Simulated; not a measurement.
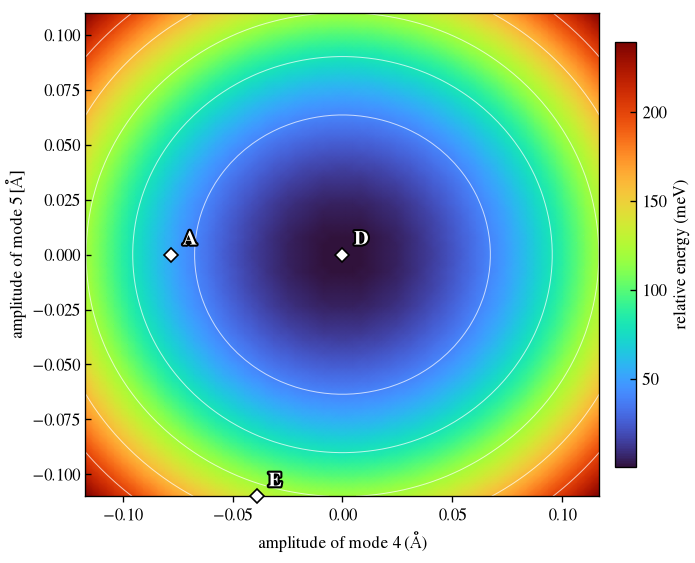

AlGaN2 (P3m1, No. 156; 8 atoms in the cell). 
- The energy is mapped over two normal modes frozen in (zone-centre modes of the 8-atom cell of this scan, which folds in the wave vector (0, 1/2, 1/2) of the primitive cell).
- Coordinates scanned: (1) amplitude of mode 4 (176 cm⁻¹), largest displacement; (2) amplitude of mode 5 (182 cm⁻¹), largest displacement.
- Nothing is relaxed (the cell and all other modes fixed).
- The scan uses a 7 × 7 grid; 16 points were computed and 33 follow by symmetry.
- Points are written as (first, second).
- Energies are in meV per cell, from the lowest grid point.
- Level of theory: DFT LDA, scalar-relativistic, plane waves, PAW. Settings: cutoff 520 eV, k-mesh 8×8×8, gaussian smearing 0.05 eV, no spin polarisation.

In the figure: a smooth colour map with a few white contour lines, lettered points. Between grid points the surface is interpolated.

Is A the lowest point of the computed grid?

No. A lies 54 meV above the lowest grid point, which is at (0.000 Å, 0.000 Å).

Rank the lettered points by energy, lowest first.

D (0 meV), A (54 meV), E (133 meV).

PAW datasets: the set soft_1.

Time and hardware: the run behind this (8 atoms in its input) needed 22 min (wall time) on 2 threads of Arm Neoverse N1. Launch command: `dft run input.yaml --threads 2 --pin off --max-ram 4096MiB --backend cpu --events-out ev --progress --plain --runs-dir out`. The host was shared with other jobs. The program was a development build.
